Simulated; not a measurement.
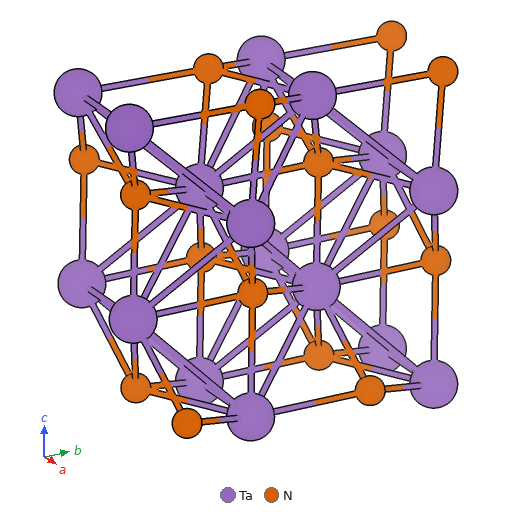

System: O on a slab of content TaN. The picture shows the clean slab (repeated in the plane, vacuum cut away).

Starting cell:
```yaml
crystal:
  lattice:
    - [2.93620, 0.00000, 0.00000]
    - [-1.46810, 3.84540, 0.00000]
    - [0.00000, 0.00000, 23.04040]
  atoms:
    - { symbol: Ta, position: [0.43219, 0.86439, 0.36892] }
    - { symbol: N, position: [0.71863, 0.43727, 0.38272] }
    - { symbol: Ta, position: [0.15083, 0.30165, 0.45171] }
    - { symbol: N, position: [0.43727, 0.87453, 0.46550] }
    - { symbol: Ta, position: [0.87082, 0.74196, 0.53519] }
    - { symbol: N, position: [0.15630, 0.31321, 0.54858] }
    - { symbol: Ta, position: [0.58060, 0.16055, 0.61640] }
    - { symbol: N, position: [0.89293, 0.78571, 0.62780] }
```

One of the inputs:
```
crystal:
  lattice:
    - [2.9361543272, 0.0, 0.0]
    - [-1.4680771636, 3.8453577038, 0.0]
    - [0.0, 0.0, 25.0403695336]
  atoms:
    - { symbol: Ta, position: [0.4321940917, 0.8643881833, 0.3394518595] }
    - { symbol: "N", position: [0.71863291, 0.4372658199, 0.3521479256] }
    - { symbol: Ta, position: [0.1508270016, 0.3016540032, 0.4156282559] }
    - { symbol: "N", position: [0.43726582, 0.8745316399, 0.4283243219] }
    - { symbol: Ta, position: [0.8708234567, 0.741957146, 0.4924420037] }
    - { symbol: "N", position: [0.1562984047, 0.3132134886, 0.5047638314] }
    - { symbol: Ta, position: [0.5805956517, 0.1605545872, 0.5671656726] }
    - { symbol: "N", position: [0.8929302341, 0.785708454, 0.5776552601] }
    - { symbol: O, position: [0.8929302341, 0.785708454, 0.6327662679] }
basis:
  ecutwfc: 500
kpoints:
  mp_grid: { grid: [10, 8, 1] }
hamiltonian:
  xc: r2scan
scf:
  occupations: { method: gaussian, width: 0.1 }
output:
  forces: true
  eigenvalues: true
  write_density: true
  write_potential: true
  elf: true
  volumetric_format: npy
relax:
  adjacent_minimum: "off"
  f_tol: 0.03
  max_steps: 70
  constraints: [{ sites: [0, 1, 2, 3] }]
efield:
  axis: 3
  dipole_correction: true
  ramp_width: 0.04
```

Launched with:
```bash
dft run input.yaml --threads 2 --pin off --max-ram 5120MiB --backend cpu --events-out ev --progress --plain --runs-dir out
```

Calculation: adsorption at several starting sites on a slab cut from the named crystal, one adsorbate a surface cell, the lower planes held, the adsorption energy counts from the clean slab and the free, spin-polarised adsorbate, negative where bound, plane waves with PAW datasets, Γ-centred k mesh. Level: r2SCAN, no spin polarisation.

- crystal formula: TaN
- crystal space group number: 187
- Miller index h: 1
- Miller index k: 0
- Miller index l: 1
- top plane: N
- bottom plane: Ta
- planes: 8
- surface cell: (1, 1)
- slab thickness as cut: 6.04 Å
- vacuum: 17 Å
- surface area: 11.29 Å²
- wave cutoff: 500 eV
- k mesh: 10×8×1
- occupations: Gaussian
- smearing width: 0.1 eV
- boundary: dipole corrected
- adsorbate: O

Sites are named by a rule of distances and placed in fractions of the cell vectors a and b; the slab's top layers relax too; key: 1 = top site at (0.89, 0.79); 2 = hollow site at (0.39, 0.79).

Describe the result: the adsorption energy of each starting site.

The adsorbate slid sideways from no. 1 (by 0.8 Å) and no. 2 (by 1.7 Å). Among these starts the lowest is no. 2, at −5.298 eV; no. 1 is 1.128 eV higher.

```csv
starting site,adsorption energy (eV),height over highest slab atom (Å),lateral move (Å),dipole change (e Å)
no. 1,-4.170,1.104,0.79,-0.078
no. 2,-5.298,1.694,1.68,-0.340
```

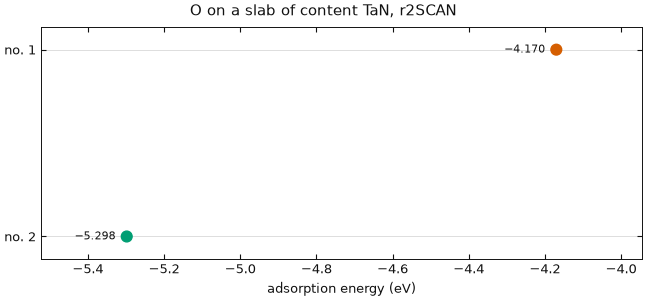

Note: k mesh lowers the symmetry; xc potential rough in thin density.

Run times: 3 timed runs behind this (r2SCAN relaxation; inputs of 8 to 9 atoms) took 7 to 17 min of wall time each, on 2 threads of Arm Neoverse V2 or Intel Xeon Platinum 8375C (Ice Lake). The hosts were shared with other jobs. The program was a development build.
